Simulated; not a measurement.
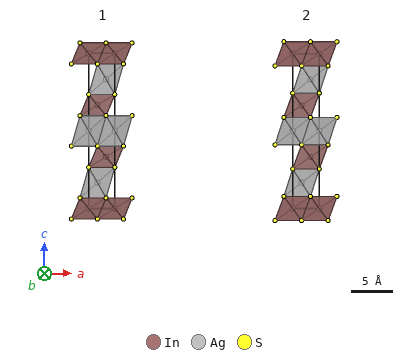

Two geometries of a crystal of InAgS₂ (set up in R-3m) (coarse preliminary run), drawn at one scale. One is the start of a relaxation, the other its converged end. The picture is a polyhedral view of the conventional cell (3 times the calculation's cell), seen along the b axis. Lengths and directions refer to the drawn axes.

These are results of an electronic-structure code, DFT PBE, scalar-relativistic, plane waves, PAW, not measurements. (plane-wave cutoff 420 eV; k-point mesh 6 × 6 × 6; occupations gaussian; smearing width 0.1 eV; no spin polarisation; cell and atoms relaxed; force threshold 0.05 eV/Å; at most 80 steps)

Which geometry has the lower energy?

Answer. Structure 2 is the relaxed one. The largest moves relative to the cell, 0.19 Å, are those of S atoms. In and Ag stay in place. Cell: a = b 3.760 → 3.832 Å (+1.9 %), c 19.364 → 19.317 Å (−0.2 %). Volume +3.6 %. Among the contacts that change: In–S 2.542 → 2.678 Å, Ag–S 2.888 → 2.797 Å. Bond angles that change, for instance: In–S–Ag 170.1° → 176.6°, S–Ag–S 98.8° → 93.5°, Ag–S–Ag 81.2° → 86.5°. The space group stays R-3m (No. 166). Over 2 accepted moves (3 points after the start) the energy falls by 97.0 meV per atom. Largest force component: 1.9 eV/Å at the start, 0.029 eV/Å at the end. Pressure: 7.19 GPa at the start and −0.33 GPa at the end. At 1 point the geometry stayed and the basis and grid were re-selected for the new cell (energy shift of 0.2 meV per atom at most each time).

The PBE cell relaxation behind this (4 atoms in its input) took 9.4 s on one thread (processor not recorded). Launch command: `dft run input.yaml --threads 1 --pin off --max-ram 2560MiB --backend cpu --events-out ev --progress --plain --runs-dir out`. The program was a development build.
